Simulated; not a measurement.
# Calculations on SnAu

Part 1: Relaxation

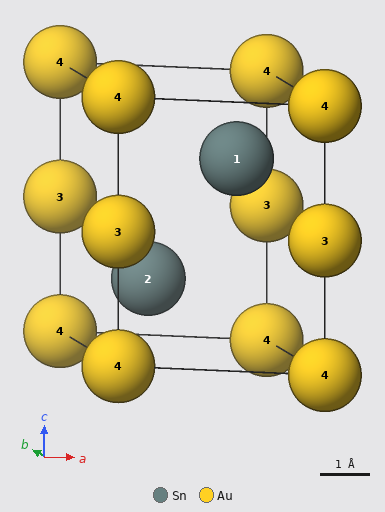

Starting structure of crystalline SnAu (set up in P6_3/mmc). The picture is a spheres-only view of the cell of the calculation, seen slightly off an axis.

These are results of DFT PBEsol, scalar-relativistic, plane waves, PAW, not measurements.

Input file:
```yaml
crystal:
  lattice:
    - [4.3610265769, 0.0, 0.0]
    - [-2.1805132884, 3.7767598022, 0.0]
    - [0.0, 0.0, 5.59400424]
  atoms:
    - { symbol: Sn, position: [0.66666667, 0.33333333, 0.75] }
    - { symbol: Sn, position: [0.33333333, 0.66666667, 0.25] }
    - { symbol: Au, position: [0.0, 0.0, 0.5] }
    - { symbol: Au, position: [0.0, 0.0, 0.0] }
basis:
  ecutwfc: 420
kpoints:
  mp_grid: { grid: [12, 12, 8] }
hamiltonian:
  xc: pbesol
scf:
  occupations: { method: gaussian, width: 0.1 }
output:
  forces: true
  stress: true
  eigenvalues: true
  write_density: true
  write_potential: true
  elf: true
  volumetric_format: npy
relax:
  adjacent_minimum: "off"
  f_tol: 0.005
  max_steps: 80
  cell: { stress_tol: 0.05 }
```

Launched with:
```bash
dft run input.yaml --threads 1 --pin off --max-ram 2560MiB --backend cpu --events-out ev --progress --plain --runs-dir out
```

**What does the optimiser find from here?**

No atom moves by more than 0.005 Å relative to the cell. Cell: a = b 4.361 → 4.334 Å (−0.6 %), c 5.594 → 5.553 Å (−0.7 %). Volume −2.0 %. Some distances before and after: Au3–Au4 2.797 → 2.777 Å, Sn1–Au3 2.880 → 2.862 Å. The space group stays P6_3/mmc (No. 194). Over 2 accepted moves (4 points after the start) the energy falls by 9.7 meV per cell of the calculation. All forces vanish by symmetry, so only the cell relaxes. The pressure goes from −1.68 to 0.00 GPa. The line search rejected the trial step at point 1 of the run, counted from 0. At 1 point the geometry stayed and the basis and grid were re-selected for the new cell (energy shift of 0.6 meV per cell of the calculation at most each time). The run took 3 min on 1 thread of Intel(R) Xeon(R) Processor @ 2.50GHz (Skylake/Cascade Lake) (shared host), peak memory 0.58 GiB.

Part 2: Relaxation

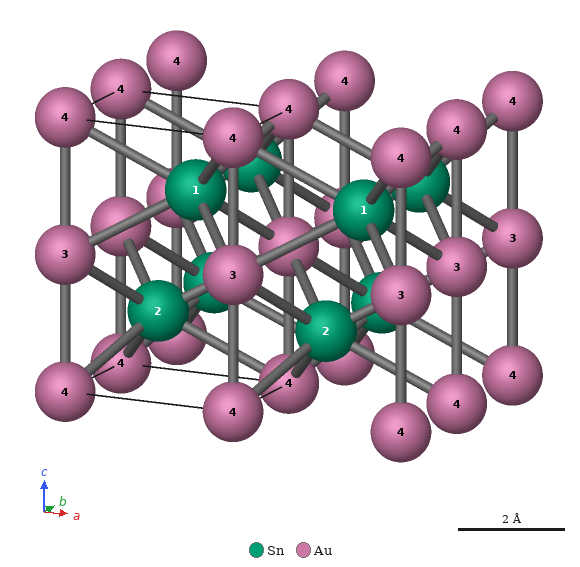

This is the input geometry for a relaxation of a crystal of SnAu (set up in P6_3/mmc). The picture is a ball-and-stick view of the cell of the calculation, repeated 2 × 2 × 1 with one cell outlined, seen slightly off an axis.

Case: uniaxial strain along c of -6.0 %; a, b and atoms relaxed.

The calculation used DFT PBEsol, scalar-relativistic, plane waves, PAW.

The input:
```yaml
crystal:
  lattice:
    - [4.3989330783, 0.0, 0.0]
    - [-2.1994665391, 3.8095877953, 0.0]
    - [0.0, 0.0, 5.2201100354]
  atoms:
    - { symbol: Sn, position: [0.6666666648, 0.3333333352, 0.75] }
    - { symbol: Sn, position: [0.3333333352, 0.6666666648, 0.25] }
    - { symbol: Au, position: [0.0, 0.0, 0.5] }
    - { symbol: Au, position: [0.0, 0.0, 0.0] }
basis:
  ecutwfc: 420
kpoints:
  mp_grid: { grid: [12, 12, 10] }
hamiltonian:
  xc: pbesol
scf:
  occupations: { method: gaussian, width: 0.1 }
output:
  forces: true
  stress: true
  eigenvalues: true
relax:
  adjacent_minimum: "off"
  f_tol: 0.008
  max_steps: 40
  cell: { stress_tol: 0.015, fix: [c, angles] }
```

Launched with:
```bash
dft run input.yaml --threads 1 --pin off --max-ram 2560MiB --backend cpu --events-out ev --progress --plain --runs-dir out
```

### What does the optimiser find from here?

After 3 accepted moves (4 points after the start) the energy has fallen by 3.1 meV per cell of the calculation. All forces vanish by symmetry, so only the cell relaxes. The pressure goes from 4.64 to 3.64 GPa. The SCF was repeated once at an unchanged geometry on a basis and grid sized afresh for the cell, which shifted the energy by 0.3 meV per cell of the calculation at most. No atom moves by more than 0.005 Å relative to the cell. Cell: a = b 4.399 → 4.422 Å (+0.5 %), c unchanged at 5.220 Å. Volume +1.0 %. Among the contacts that change: Sn1–Au3 2.855 → 2.867 Å. The space group stays P6_3/mmc (No. 194). The run took 7.4 min on 1 thread of Intel(R) Xeon(R) Processor @ 2.50GHz (Skylake/Cascade Lake), on a shared host, peak memory 0.87 GiB.

Step by step:

| step | E − E(0), meV/atom | pressure, GPa | volume, Å³/atom | note |
| --- | --- | --- | --- | --- |
| 0 | 0.00 | 4.64 | 21.870 |  |
| 1 | 0.08 | 2.72 | 22.323 |  |
| 2 | -0.69 | 3.61 | 22.106 |  |
| 3 | -0.69 | 3.64 | 22.099 |  |
| 4 | -0.77 | 3.64 | 22.099 | same geometry, new basis |

Part 3: Series

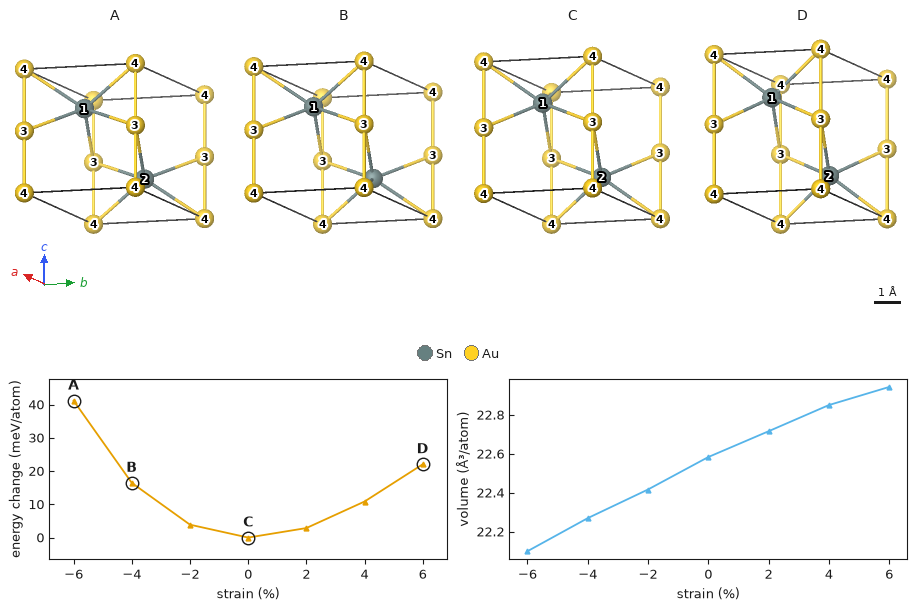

Members of a series of calculations on a crystal of SnAu (set up in P6_3/mmc), marked on the first curve. Style: ball-and-stick. Shown: the cell of the calculation, from a free direction.

Theory: DFT PBEsol, scalar-relativistic, plane waves, PAW. (plane-wave cutoff 420 eV; k-point mesh 12 × 12 × 10; occupations gaussian; smearing width 0.1 eV; no spin polarisation)

**Which kind of strain is it, and how does the structure respond?**

Uniaxial strain along c; a, b and atoms relaxed. A (strain −6.0 %): energy change 41.2 meV/atom, volume 22.10 Å³ per atom. B (strain −4.0 %): energy change 16.4 meV/atom, volume 22.27 Å³ per atom. C (strain 0.0 %): energy change 0.0 meV/atom, volume 22.58 Å³ per atom. D (strain 6.0 %): energy change 22.0 meV/atom, volume 22.94 Å³ per atom. The rest compares A with D. The drawn cell changes as follows: a = b 4.422 → 4.243 Å (−4.0 %), c 5.220 → 5.887 Å (+12.8 %); the volume changes by +3.8 %. Among the bonded contacts that change: Au–Au 2.610 → 2.943 Å, Au–Sn 2.867 → 2.858 Å.
